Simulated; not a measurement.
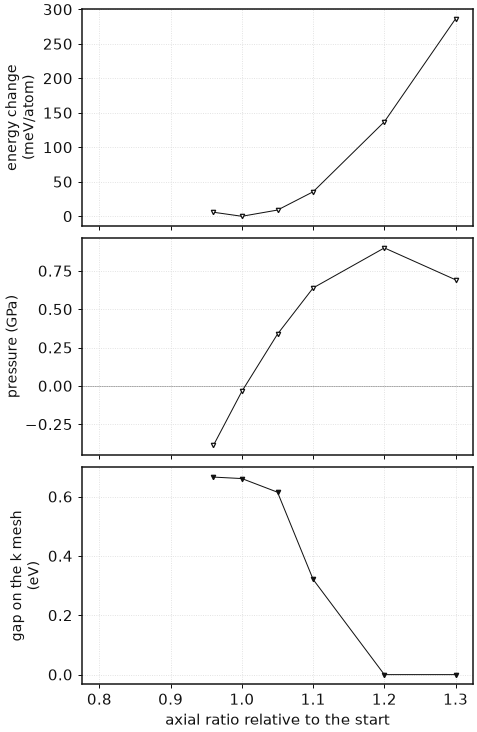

The plot gives the computed energy change, pressure and gap on the k mesh against relative axial ratio for ZrS₂, space group P-3m1 (No. 164).

Structure:
```xyz
3
Lattice="3.6350 0.0000 0.0000 -1.8175 3.1480 0.0000 0.0000 0.0000 5.7227" Properties=species:S:1:pos:R:3 pbc="T T T"
Zr    0.0000    0.0000    0.0000
S     0.0000    2.0987    1.4607
S     1.8175    1.0493    4.2620
```

How it was computed, with an electronic-structure code: deformation of a crystal at fixed volume, lengths along the axis scaled against those across it, fractional coordinates fixed, by plane-wave density functional theory with PAW datasets, free energies less that of the undisturbed cell, pressure positive in compression; scalar-relativistic. Level: PBE with D3(BJ), no spin polarisation.

| setting | value |
| --- | --- |
| wave cutoff | 420 eV |
| k mesh | 12×12×6 |
| occupations | Gaussian |
| smearing width | 0.05 eV |
| k shift | (0, 0, 0) (mesh steps) |
| start | relaxed |
| path | axial |
| axis direction | (0, 0, 1) (Cartesian unit vector) |

The points at relative axial ratio 0.80, 0.85 and 0.92 are left out of the plot. What values does the calculation give there?

```csv
axial ratio relative to the start,energy change (meV/atom),pressure (GPa),gap on the k mesh (eV)
0.80,153,-2.370,0.369
0.85,85,-1.636,0.558
0.92,24,-0.791,0.686
```

Limits of the calculation: gap closes along the scan on a mesh chosen for the insulator; the atomic fractions, and in a volume scan the shape, are frozen while scaling, which makes layered, chain and framework solids too stiff.

Run times: 9 of the runs behind this (PBE+D3(BJ) single point; inputs of 3 atoms) needed 7.4 to 8.8 s of wall time each (median 7.8 s), on one thread of AMD EPYC 7R43 (Zen 3). Launch command: `dft run input.yaml --threads 1 --pin off --max-ram 2560MiB --backend cpu --events-out ev --progress --plain --runs-dir out`. The hosts were shared, so the times are rough. The program was a development build.
